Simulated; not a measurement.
Ga$_{7}$NiP$_{8}$ (cell charge +1, with a compensating background) (cell with a defect)

Input file:

```
crystal:
  lattice:
    - [0.0, 0.0, -6.3938254072]
    - [3.8810974672, -6.7222580023, 0.0]
    - [-7.7621949344, 0.0, 0.0]
  atoms:
    - { symbol: Ni, position: [0.5054827347, 0.3333333333, 0.1666666667], spin: 2.0 }
    - { symbol: Ga, position: [0.5011672847, 0.8342990971, 0.1685981941] }
    - { symbol: Ga, position: [0.5011672847, 0.3314018059, 0.6657009029] }
    - { symbol: Ga, position: [0.5011672847, 0.8342990971, 0.6657009029] }
    - { symbol: Ga, position: [-0.0008505122, 0.1694832574, 0.3305167426] }
    - { symbol: Ga, position: [-0.0008505122, 0.6610334852, 0.3305167426] }
    - { symbol: Ga, position: [-0.0008505122, 0.1694832574, 0.8389665148] }
    - { symbol: Ga, position: [0.0003912477, 0.6666666667, 0.8333333333] }
    - { symbol: P, position: [0.151145605, 0.3333333333, 0.1666666667] }
    - { symbol: P, position: [0.1237065248, 0.8337959758, 0.1675919515] }
    - { symbol: P, position: [0.1237065248, 0.3324080485, 0.6662040242] }
    - { symbol: P, position: [0.1237065248, 0.8337959758, 0.6662040242] }
    - { symbol: P, position: [0.6181340945, 0.1759256815, 0.3240743185] }
    - { symbol: P, position: [0.6181340945, 0.648148637, 0.3240743185] }
    - { symbol: P, position: [0.6181340945, 0.1759256815, 0.851851363] }
    - { symbol: P, position: [0.6245082374, 0.6666666667, 0.8333333333] }
  host:
    lattice:
      - [3.8810974672, 0.0, 0.0]
      - [-1.9405487336, 3.3611290012, 0.0]
      - [0.0, 0.0, 6.3938254072]
    atoms:
      - { symbol: Ga, position: [0.6666666667, 0.3333333333, 0.4999503395] }
      - { symbol: Ga, position: [0.3333333333, 0.6666666667, -4.96605e-05] }
      - { symbol: P, position: [0.6666666667, 0.3333333333, 0.8740496605] }
      - { symbol: P, position: [0.3333333333, 0.6666666667, 0.3740496605] }
total_charge: 1
basis:
  ecutwfc: 420
  xc_grid: 2
kpoints:
  mp_grid: { grid: [3, 3, 3], shift: [0.0, 0.0, 0.0] }
hamiltonian:
  xc: pbe
scf:
  occupations: { method: gaussian, width: 0.01 }
output:
  forces: true
  stress: false
  eigenvalues: true
  populations: true
  charged_corrections:
    defect_position: [0.50004966, 0.33333333, 0.16666667]
    epsilon: [[12.175, 0.0, 0.0], [0.0, 12.175, 0.0], [0.0, 0.0, 12.9624]]
  write_density: true
  write_potential: true
  elf: true
  volumetric_format: npy
magnetization:
  spin_polarized: true
relax:
  adjacent_minimum: "off"
  f_tol: 0.025
  max_steps: 45
```

Run with:

```sh
dft run input.yaml --threads 4 --pin off --max-ram 8192MiB --backend cpu --events-out ev --progress --plain --runs-dir out
```

The fields are those of the relaxed geometry.

The program warned that a starting moment wasn't kept; spin-polarised.

These are results of DFT PBE, scalar-relativistic, plane waves, PAW, not measurements.

> What will maps of the valence pseudo-density and electron localisation function show?

Ni–P (2.26 Å): ρ is about 0.57 e/Å³ halfway; the ELF peaks at about 0.85 in the valence shell of P, 0.8 Å from its nucleus, and is about 0.60 at the midpoint.
Ga–P (2.40 Å): ρ at the midpoint is about 0.48 e/Å³; the ELF peaks at about 0.90 in the valence shell of P, 0.7 Å from its nucleus, and is about 0.75 at the midpoint.

> Metal or insulator at this level of theory?

It has no gap at the Fermi level in this calculation.

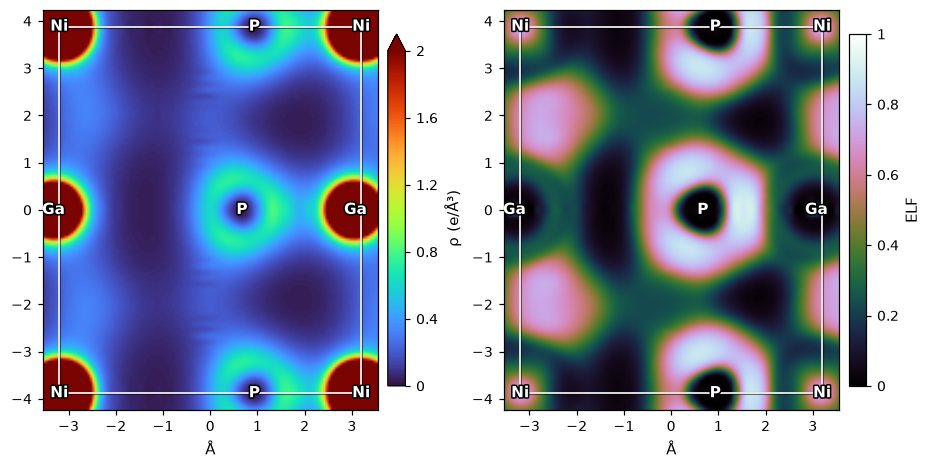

Computed valence pseudo-density and electron localisation function on the (011̄) plane of the calculation cell, in this order. 

Core electrons are frozen (PAW), and the valence fields are smoothed inside the atomic spheres.

The PBE relaxation behind this (16 atoms in its input) took 1.9 min of wall time on 4 threads of Arm Neoverse V1, with a peak memory of 1.2 GiB. The machine was shared with other jobs. The program was a development build.
